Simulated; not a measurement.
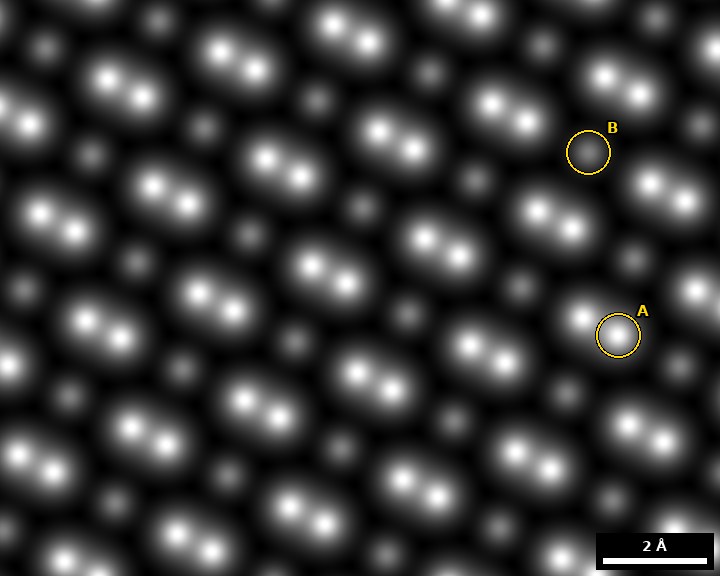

Map of the projected electrostatic potential of Ti₂O (P-3m1, No. 164) along [121]. Computed as the sum of neutral-atom potentials (tabulated electron scattering factors, B = 0.3 Å²) projected along the beam and smoothed by 0.25 Å; brighter is more positive. The display is stretched by a gamma of 0.7; percentages refer to the linear signal. Atomic positions: the input geometry of a calculation.

Space group P-3m1 (No. 164). a = 2.919 Å, b = 2.919 Å, c = 4.713 Å, α = 90.00°, β = 90.00°, γ = 120.00°
| atom | site | symmetry | x | y | z |
| --- | --- | --- | --- | --- | --- |
| Ti | 2d | 3m. | 0.6667 | 0.3333 | 0.2787 |
| O | 1a | -3m. | 0.0000 | 0.0000 | 0.0000 |

### What lies under each ring?

A: Ti (1 Ti per 6.91 Å along the beam; the brightest kind). B: O (1 O per 6.91 Å along the beam; about 35 % of the brightest peak). Brightness is counted from the darkest point of the image.

Cost: the run behind this (3 atoms in its input) needed 12 s of wall time on 2 threads (processor not recorded). The program was a development build.
